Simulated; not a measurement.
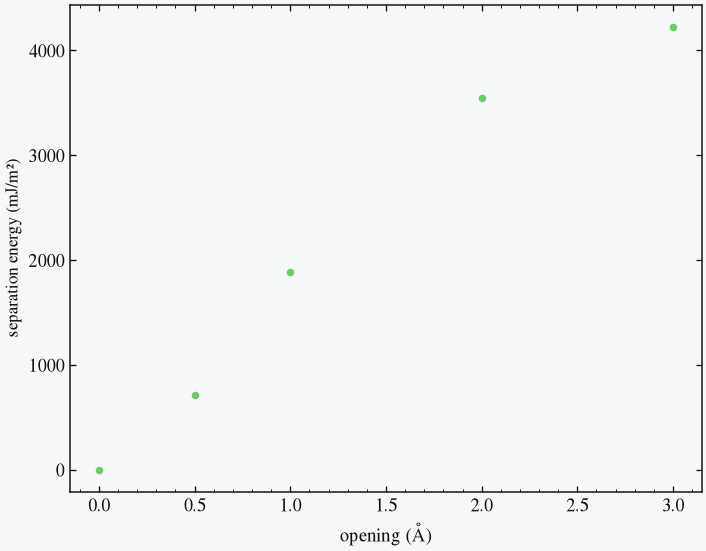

The plot gives the computed separation energy against opening for Zr₂Al₃, space group Fdd2 (No. 43).

The given structure:
```yaml
crystal:
  lattice:
    - [4.77682, 0.00000, -2.76872]
    - [-4.77682, 0.00000, -2.76872]
    - [0.00000, 13.82881, 0.00000]
  atoms:
    - { symbol: Zr, position: [0.42801, 0.56130, 0.61373] }
    - { symbol: Zr, position: [0.92801, 0.06130, 0.11373] }
    - { symbol: Zr, position: [0.56130, 0.42801, 0.21907] }
    - { symbol: Zr, position: [0.06130, 0.92801, 0.71907] }
    - { symbol: Zr, position: [0.56130, 0.92801, 0.86373] }
    - { symbol: Zr, position: [0.06130, 0.42801, 0.36373] }
    - { symbol: Zr, position: [0.92801, 0.56130, 0.96907] }
    - { symbol: Zr, position: [0.42801, 0.06130, 0.46907] }
    - { symbol: Al, position: [0.12806, 0.12806, 0.91640] }
    - { symbol: Al, position: [0.62806, 0.62806, 0.41640] }
    - { symbol: Al, position: [0.62806, 0.12806, 0.66640] }
    - { symbol: Al, position: [0.12806, 0.62806, 0.16640] }
    - { symbol: Al, position: [0.43606, 0.57164, 0.03092] }
    - { symbol: Al, position: [0.93606, 0.07164, 0.53092] }
    - { symbol: Al, position: [0.57164, 0.43606, 0.80188] }
    - { symbol: Al, position: [0.07164, 0.93606, 0.30188] }
    - { symbol: Al, position: [0.57164, 0.93606, 0.28092] }
    - { symbol: Al, position: [0.07164, 0.43606, 0.78092] }
    - { symbol: Al, position: [0.43606, 0.07164, 0.05188] }
    - { symbol: Al, position: [0.93606, 0.57164, 0.55188] }
```

Computed with an electronic-structure code: rigid opening of a crystal across a plane by lengthening cell vector c along the normal, one cut a cell, unrelaxed, by plane-wave density functional theory with PAW datasets, free energies less that of the undisturbed cell; scalar-relativistic. Level: PBEsol, no spin polarisation.

| setting | value |
| --- | --- |
| wave cutoff | 420 eV |
| k mesh | 8×8×3 |
| occupations | Gaussian |
| smearing width | 0.15 eV |
| k shift | (0, 0, 0) (mesh steps) |
| start | relaxed |
| height of the cut | 0 (fraction of cell vector c) |

From this curve and the settings, what does the calculation give for the traction at the same points?

The traction goes from 0.02 GPa at opening 0.0 Å to 3.96 GPa at 3.0 Å, not monotonically, with a high of 22.82 GPa at 1.0 Å.

```csv
opening (Å),traction (GPa)
0.0,0.02
0.5,22.38
1.0,22.82
2.0,10.46
3.0,3.96
```

Timing: 5 of the runs behind this (PBEsol single point; inputs of 20 atoms) needed 41 s to 2.3 min of wall time each (median 1.7 min), on 2 threads of Intel Xeon at 2.8 GHz (Skylake/Cascade Lake). Launch command: `dft run input.yaml --threads 2 --pin off --max-ram 5120MiB --backend cpu --events-out ev --progress --plain --runs-dir out`. The hosts were shared, so the times are rough. The program was a development build.
